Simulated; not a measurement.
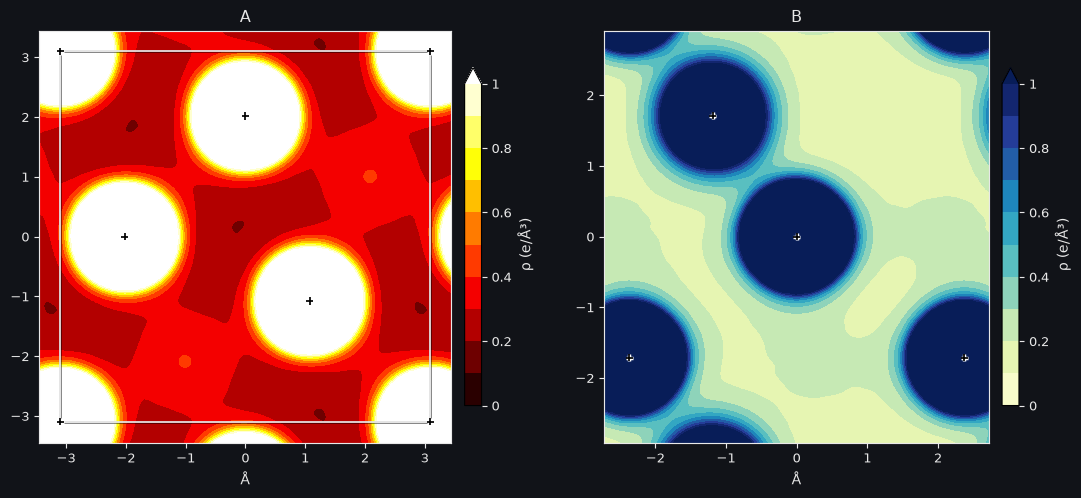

The valence charge density (pseudo) of 2 systems, each on a plane through atoms (crosses mark nuclei in the plane).

Method: DFT PBE, scalar-relativistic, plane waves, PAW.

System 1: Ta2Si, the (001) plane of the conventional cell. Space group I4/mcm; a structure from a database of computed crystals, not necessarily the ambient phase; changed on purpose from its base cell (strain along c alone, the other axes held, atoms relaxed: -2.0 %); computed pressure about 4 GPa in this cell.

```
Ta Si
1.0
     6.19266    0.00000    0.00000
     0.00000    6.19266    0.00000
     0.00000    0.00000    4.98086
Ta Si
8 4
Cartesian
  2.0873 1.0090 2.4904
  5.1836 2.0873 2.4904
  1.0090 2.0873 0.0000
  4.1054 1.0090 0.0000
  5.1836 4.1054 0.0000
  2.0873 5.1836 0.0000
  4.1054 5.1836 2.4904
  1.0090 4.1054 2.4904
  0.0000 0.0000 1.2452
  0.0000 0.0000 3.7356
  3.0963 3.0963 3.7356
  3.0963 3.0963 1.2452
```

System 2: Ti6O, the (11̄0) plane of the conventional cell. Space group P-31m; not relaxed (largest force 0.5 eV/Å); computed without spin polarisation.

Question: Match each panel to its system.

Answer: Panel A is system 1, Ta2Si: the plane holds Ta. Ta–Ta (2.85 Å): ρ is about 0.31 e/Å³ halfway. Panel B is system 2, Ti6O: the plane holds Ti and O. Ti–O (2.08 Å): ρ is about 0.48 e/Å³ halfway.

Wall times: PBE single point (7 atoms), 34 s on 2 threads; PBE relaxation (12 atoms), 3.2 min on one thread. They ran on Intel Xeon at 2.7 GHz. Launch command of the longer: `dft run input.yaml --threads 1 --pin off --max-ram 2560MiB --backend cpu --events-out ev --progress --plain --runs-dir out`. This isn't a like-for-like benchmark. The hosts were shared, and the program was a development build.
